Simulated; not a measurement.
Consider Si.

```
Si
1.0
     6.56100    0.00000    0.00000
     0.00000    6.56100    0.00000
     0.00000    0.00000    3.79281
Si
8
Direct
  0.17880 0.82120 0.00000
  0.67880 0.32120 0.50000
  0.82120 0.17880 0.00000
  0.32120 0.67880 0.50000
  0.32120 0.32120 0.50000
  0.82120 0.82120 0.00000
  0.17880 0.17880 0.00000
  0.67880 0.67880 0.50000
```

Space group I4/mmm; a structure from a database of computed crystals, not necessarily the ambient phase; computed pressure about 4 GPa in this cell.

Level of theory: Kohn-Sham DFT of a periodic cell, r2SCAN, built-in PAW.

Question: What can the converged valence pseudo-density and electron localisation function tell about the bonding?

Answer: Si–Si (2.31 Å): the density is about 0.61 e/Å³ at the midpoint; the ELF peaks at about 0.95 between the atoms (a shared electron pair).

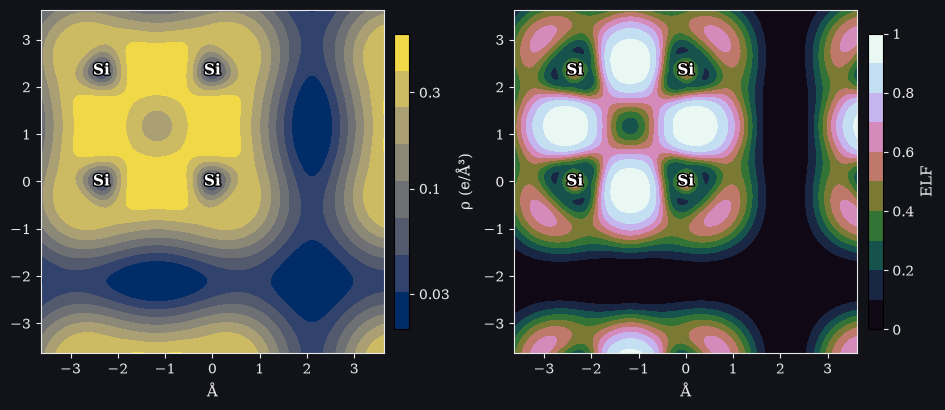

Computed valence pseudo-density and electron localisation function on the (001) plane of the conventional cell, in this order. 

In a PAW calculation such maps are meaningful between the atoms, not at the nuclei.

Run time: a run of the r2SCAN single point behind this (4 atoms in its input) took 6.8 s (wall time) on one thread of Intel Xeon at 2.3 GHz, with a peak memory of 0.67 GiB. Launch command: `dft run input.yaml --threads 1 --pin off --max-ram 3584MiB --backend cpu --events-out ev --progress --plain --runs-dir out`. The host was shared, and the program was a development build.
